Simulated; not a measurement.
## What a change does: single-point calculation on C

System: C (P-1, 8 atoms in the cell).
Method of run 1: DFT PBE, scalar-relativistic, plane waves, PAW, PAW set soft_1, no spin polarisation.

The structure derives from an entry of the Crystallography Open Database. Text and figures count atoms from 1; the logs count them from 0 in places.

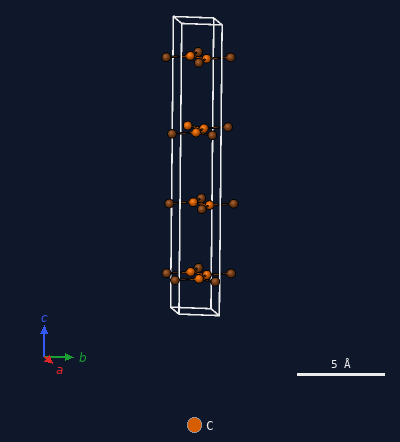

Figure 1. The input geometry (ball-and-stick view of the cell of the calculation, set on other vectors, seen slightly off an axis; neighbours outside the cell are drawn fainter). Near neighbours in the crystal (not all of them lie inside the picture): C has 3 C at 1.42 Å.

### The input, run 1
```yaml
crystal:
  lattice:
    - [-1.2332440235, -2.1360288435, 0.0]
    - [1.2332440235, -2.1360288435, 0.0]
    - [0.4110813412, -1.7800240362, 17.1871399176]
  atoms:
    - { symbol: C, position: [0.3020815111, 0.2604148444, 0.125] }
    - { symbol: C, position: [0.7395815111, 0.6145815111, 0.375] }
    - { symbol: C, position: [0.1770815111, -0.0312518222, 0.625] }
    - { symbol: C, position: [0.6145815111, 0.3229148444, 0.875] }
    - { symbol: C, position: [0.6354184889, 0.5937518222, 0.125] }
    - { symbol: C, position: [0.0729184889, -0.0520815111, 0.375] }
    - { symbol: C, position: [0.5104184889, 0.3020851556, 0.625] }
    - { symbol: C, position: [-0.0520815111, -0.3437481778, 0.875] }
basis:
  ecutwfc: 520.0
kpoints:
  mp_grid: { grid: [12, 12, 2] }
hamiltonian:
  xc: pbe
  pseudopotentials: { kind: paw, paw: { folder: soft_1 } }
scf:
  occupations: { method: gaussian, width: 0.05 }
output:
  forces: true
  stress: true
  eigenvalues: true
```

Command:
```bash
dft run input.yaml --threads 4 --pin off --max-ram 8192MiB --backend cpu --events-out ev --progress --plain --runs-dir out
```

Hardware: 4 threads of Arm Neoverse N1, 98 GiB of memory available, shared host.

### Output, shortened to warnings, some set-up lines, iterations and results (run 1)
```
Basis set: ecut = 520 eV, 2437 PW (Γ), exchange–correlation on 40×40×270 points (8 copies of the dense FFT grid, shifted against one another)
Symmetry: 2 space group operations
k-points: 148 of 288
Initial density: superposition of atomic densities (chi_scale 0.1, normalization cell)
[...]
SCF iter   1: F=—  HF=-2012.089755 eV  |F-HF|=—  |Δ(HF+E_count)|=         —  Δρ=1.13e-1  dr2=1.05e1  ethr=3.10e-3  ⟨swp⟩=6.5  Hψ=18536  notcnv=0
SCF iter   2: F=—  HF=-2007.611676 eV  |F-HF|=—  |Δ(HF+E_count)|=    4.48e0  Δρ=3.04e-2  dr2=5.00e-1  ethr=3.10e-3  ⟨swp⟩=3.3  Hψ=9649  notcnv=0  defer=523
SCF iter   3: F=—  HF=-2007.540382 eV  |F-HF|=—  |Δ(HF+E_count)|=   7.13e-2  Δρ=2.58e-3  dr2=8.09e-3  ethr=1.56e-3  ⟨swp⟩=2.2  Hψ=7209  notcnv=0  defer=523
SCF iter   4: F=—  HF=-2007.541303 eV  |F-HF|=—  |Δ(HF+E_count)|=   9.21e-4  Δρ=5.02e-4  dr2=4.21e-4  ethr=2.53e-5  ⟨swp⟩=2.2  Hψ=5764  notcnv=0  defer=523
SCF iter   5: F=—  HF=-2007.541318 eV  |F-HF|=—  |Δ(HF+E_count)|=   1.56e-5  Δρ=2.58e-4  dr2=1.66e-4  ethr=1.31e-6  ⟨swp⟩=2.3  Hψ=5874  notcnv=0  defer=523
SCF iter   6: F=—  HF=-2007.541284 eV  |F-HF|=—  |Δ(HF+E_count)|=   3.46e-5  Δρ=8.12e-5  dr2=1.47e-5  ethr=5.20e-7  ⟨swp⟩=2.2  Hψ=4069  notcnv=0  defer=523
SCF iter   7: F=—  HF=-2007.541278 eV  |F-HF|=—  |Δ(HF+E_count)|=   5.74e-6  Δρ=2.36e-5  dr2=6.47e-7  ethr=4.58e-8  ⟨swp⟩=2.1  Hψ=4677  notcnv=0  defer=523
SCF iter   8: F=-2007.541278 eV  HF=-2007.541278 eV  |F-HF|=1.34e-9  |Δ(HF+E_count)|=   4.96e-8  Δρ=4.79e-6  dr2=1.87e-8  ethr=3.13e-10  ⟨swp⟩=13.1  Hψ=22605  notcnv=0
SCF 1 converged in 8 iterations: F = -2007.541278 eV  dr2 = 1.87e-8
SCF converged after 8 iterations
Free energy (F): -2007.541278 eV
Harris-Foulkes:  -2007.541278 eV  (|F-HF|=1.34e-9)
Internal energy: -2007.540015 eV  (E = F + TS)
E sigma→0 (E₀):  -2007.540646 eV
Entropy (-TS):   -0.001263 eV (-0.158 meV/atom)
Fermi energy:    4.548928 eV
--- Per-component energies (eV) ---
  E_band       = -147.089063
  E_kinetic    = 707.230084
  E_local      = -1782.669388  (includes V_loc(G=0)·N_el)
  E_nonlocal   = 187.634018
  E_hartree    = 632.800139
  E_xc         = -375.334117
  E_vxc        = -462.130180  (∫ρ·V_xc dr)
  E_paw        = -800.814678  (= ΣΔE_a)
  E_vpaw       = -62.753649  (= ΣTr[D̂ρ^β])
  E_aug_tail   = 0.000003  (compensation charges beyond the density's cutoff)
  E_ewald      = -576.386076
  E_smearing   = -0.001263  (= −TS)
  E_closure    = -0.000000  (closes the sum)
  Σ components = -2007.541278   (vs F -2007.541278, Δ=0.00e0)
--- Forces (eV/Å), atoms counted from 1 ---
  atom   1  C      0.00004415    -0.00004826     0.00001815
  atom   2  C      0.00000868    -0.00029318    -0.00001233
  atom   3  C      0.00000747    -0.00030407     0.00000807
  atom   4  C     -0.00000070    -0.00028252    -0.00018170
  atom   5  C      0.00000070     0.00028252     0.00018170
  atom   6  C     -0.00000747     0.00030407    -0.00000807
  atom   7  C     -0.00000868     0.00029318     0.00001233
  atom   8  C     -0.00004415     0.00004826    -0.00001815
  max |Σ_I F_I| component: 1.08e-19 eV/Å
--- Stress (GPa, compression-positive) ---
        0.069189       0.001456       0.000746
        0.001456       0.049764       0.001933
        0.000747       0.001933      -0.009097
  P = ⅓ Tr σ = 0.0366 GPa (0.366 kbar)
```

The input of run 2 differs as follows (lines with − go, lines with + come):
```diff
+  mixing: { algorithm: broyden, beta: 0.05, ndim: 4 }
```

Predict how the results change.

Both reach the same energy, so the change doesn't alter the result. The SCF takes 16 iterations against 8. On the same kind of shared host run 2 took about 1.5 times as long.

### Output, shortened to warnings, some set-up lines, iterations and results (run 2)
```
Basis set: ecut = 520 eV, 2437 PW (Γ), exchange–correlation on 40×40×270 points (8 copies of the dense FFT grid, shifted against one another)
Symmetry: 2 space group operations
k-points: 148 of 288
Initial density: superposition of atomic densities (chi_scale 0.1, normalization cell)
[...]
SCF iter   1: F=—  HF=-2012.089752 eV  |F-HF|=—  |Δ(HF+E_count)|=         —  Δρ=1.13e-1  dr2=1.05e1  ethr=3.10e-3  ⟨swp⟩=6.5  Hψ=18536  notcnv=0
SCF iter   2: F=—  HF=-2011.560278 eV  |F-HF|=—  |Δ(HF+E_count)|=   5.29e-1  Δρ=1.07e-1  dr2=9.37e0  ethr=3.10e-3  ⟨swp⟩=1.0  Hψ=4736  notcnv=0  κ⁻¹=1.0e0(r=1)
SCF iter   3: F=—  HF=-2007.486929 eV  |F-HF|=—  |Δ(HF+E_count)|=    4.07e0  Δρ=1.98e-2  dr2=1.57e-1  ethr=3.10e-3  ⟨swp⟩=4.3  Hψ=10220  notcnv=0  defer=158  κ⁻¹=9.3e-7(r=2)
SCF iter   4: F=—  HF=-2007.620804 eV  |F-HF|=—  |Δ(HF+E_count)|=   1.34e-1  Δρ=2.10e-2  dr2=3.82e-1  ethr=4.89e-4  ⟨swp⟩=3.2  Hψ=8427  notcnv=0  defer=527  κ⁻¹=8.7e-7(r=3)
SCF iter   5: F=—  HF=-2007.663641 eV  |F-HF|=—  |Δ(HF+E_count)|=   4.28e-2  Δρ=1.79e-2  dr2=2.83e-1  ethr=4.89e-4  ⟨swp⟩=2.1  Hψ=3709  notcnv=0  defer=525  κ⁻¹=4.5e-7(r=4)
[... 7 lines ...]
SCF iter  13: F=—  HF=-2007.541277 eV  |F-HF|=—  |Δ(HF+E_count)|=   3.05e-7  Δρ=5.41e-5  dr2=2.04e-6  ethr=8.12e-9  ⟨swp⟩=1.0  Hψ=3030  notcnv=0  defer=525  κ⁻¹=1.0e-3(r=4)
SCF iter  14: F=—  HF=-2007.541278 eV  |F-HF|=—  |Δ(HF+E_count)|=   6.82e-8  Δρ=4.80e-5  dr2=9.43e-7  ethr=6.38e-9  ⟨swp⟩=2.6  Hψ=5437  notcnv=0  defer=525  κ⁻¹=1.4e-4(r=4)
SCF iter  15: F=—  HF=-2007.541278 eV  |F-HF|=—  |Δ(HF+E_count)|=   6.27e-8  Δρ=4.51e-5  dr2=8.07e-7  ethr=2.95e-9  ⟨swp⟩=1.0  Hψ=3028  notcnv=0  defer=525  κ⁻¹=1.1e-3(r=4)
SCF iter  16: F=-2007.541278 eV  HF=-2007.541278 eV  |F-HF|=5.53e-8  |Δ(HF+E_count)|=   3.47e-7  Δρ=9.15e-6  dr2=3.67e-8  ethr=3.13e-10  ⟨swp⟩=11.0  Hψ=22273  notcnv=0
SCF 1 converged in 16 iterations: F = -2007.541278 eV  dr2 = 3.67e-8
SCF converged after 16 iterations
Stability not checked: this state was not tested for a lower state beside it, because the mixer in use, unlike msr1, does not test its closes by its own steps (another_mixer; see scf.mixing.algorithm and scf.lower_state_search)
Free energy (F): -2007.541278 eV
Harris-Foulkes:  -2007.541278 eV  (|F-HF|=5.53e-8)
Internal energy: -2007.540015 eV  (E = F + TS)
E sigma→0 (E₀):  -2007.540647 eV
Entropy (-TS):   -0.001263 eV (-0.158 meV/atom)
Fermi energy:    4.549025 eV
--- Per-component energies (eV) ---
  E_band       = -147.085776
  E_kinetic    = 707.229357
  E_local      = -1782.667359  (includes V_loc(G=0)·N_el)
  E_nonlocal   = 187.633576
  E_hartree    = 632.799018
  E_xc         = -375.334010
  E_vxc        = -462.130049  (∫ρ·V_xc dr)
  E_paw        = -800.814525  (= ΣΔE_a)
  E_vpaw       = -62.753584  (= ΣTr[D̂ρ^β])
  E_aug_tail   = 0.000003  (compensation charges beyond the density's cutoff)
  E_ewald      = -576.386076
  E_smearing   = -0.001263  (= −TS)
  E_closure    = 0.000000  (closes the sum)
  Σ components = -2007.541278   (vs F -2007.541278, Δ=0.00e0)
--- Forces (eV/Å), atoms counted from 1 ---
  atom   1  C      0.00003223    -0.00004662     0.00000967
  atom   2  C      0.00000371    -0.00025322     0.00001836
  atom   3  C      0.00000297    -0.00026257    -0.00002250
  atom   4  C     -0.00001364    -0.00028272    -0.00017340
  atom   5  C      0.00001364     0.00028272     0.00017340
  atom   6  C     -0.00000297     0.00026257     0.00002250
  atom   7  C     -0.00000371     0.00025322    -0.00001836
  atom   8  C     -0.00003223     0.00004662    -0.00000967
  max |Σ_I F_I| component: 3.39e-20 eV/Å
--- Stress (GPa, compression-positive) ---
        0.069552       0.001516       0.000747
        0.001516       0.050401       0.001934
        0.000747       0.001934      -0.008843
  P = ⅓ Tr σ = 0.0370 GPa (0.370 kbar)
```

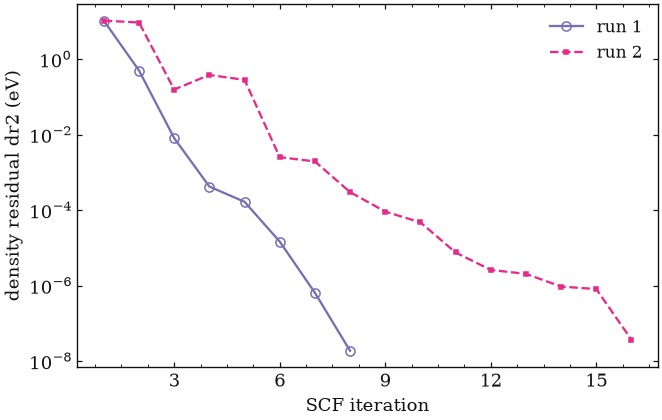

Figure 2. Convergence of the two runs: density residual dr2 against the SCF iteration. Run 1 takes 8 iterations in all, and run 2 takes 16.

### The two runs side by side

```tsv
quantity	run 1	run 2
outcome	converged	converged
free energy per atom (eV)	−250.9427	−250.9427
pressure (GPa)	0.04	0.04
largest force (eV/Å)	0.000	0.000
SCF iterations	8	16
irreducible k-points	148	148
plane waves at Γ	2437	2437
wall time (shared host)	13 s	18 s
```
